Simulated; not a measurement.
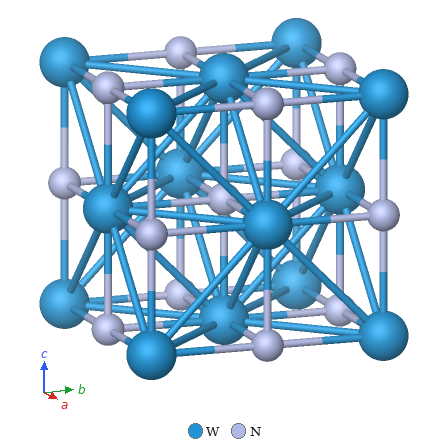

System: WN, space group Fm-3m (No. 225). The picture shows the conventional cell.

Starting cell:
```cif
data_structure
_symmetry_space_group_name_H-M 'P 1'
_symmetry_Int_Tables_number 1
_cell_length_a 2.9204
_cell_length_b 2.9204
_cell_length_c 2.9204
_cell_angle_alpha 60.000
_cell_angle_beta 60.000
_cell_angle_gamma 60.000
_cell_volume 17.61
loop_
_atom_site_label
_atom_site_type_symbol
_atom_site_fract_x
_atom_site_fract_y
_atom_site_fract_z
_atom_site_occupancy
W1 W 0.00000 0.00000 0.00000 1
N1 N 0.50000 0.50000 0.50000 1
```

How it was computed, with an electronic-structure code: periodic Kohn-Sham DFT of a crystal at fixed atoms, scaled to the stated factor times the given cell; pressure positive in compression. Level: PBE.

- method: frozen-core PAW
- relativity: scalar
- k mesh: 14×14×14
- occupations: Fermi–Dirac
- smearing width: 0.08 eV
- wave cutoff: 420 eV
- PAW set: soft_2

V(given) is 8.81 Å³/atom.

What does the calculation give for the pressure against V/V(given)? The V/V(given) takes the values 0.950, 0.975, 1.000, 1.025, 1.050.

The pressure falls from 117.9 GPa at V/V(given) 0.950 to 49.2 GPa at 1.050.

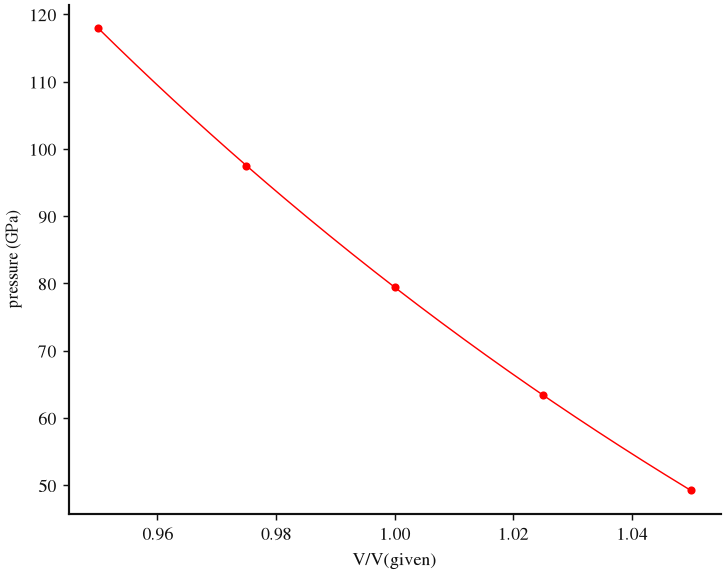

Keep in mind: cell far from its zero-pressure volume; no spin-orbit coupling on heavy atoms; the volumes run don't bracket the minimum of the energy, so any equilibrium value is extrapolated.

Time and hardware: 5 timed runs behind this (inputs of 2 atoms) took 1.2 to 11 s of wall time each (median 1.3 s), on one thread (processor not recorded). The program was a development build.
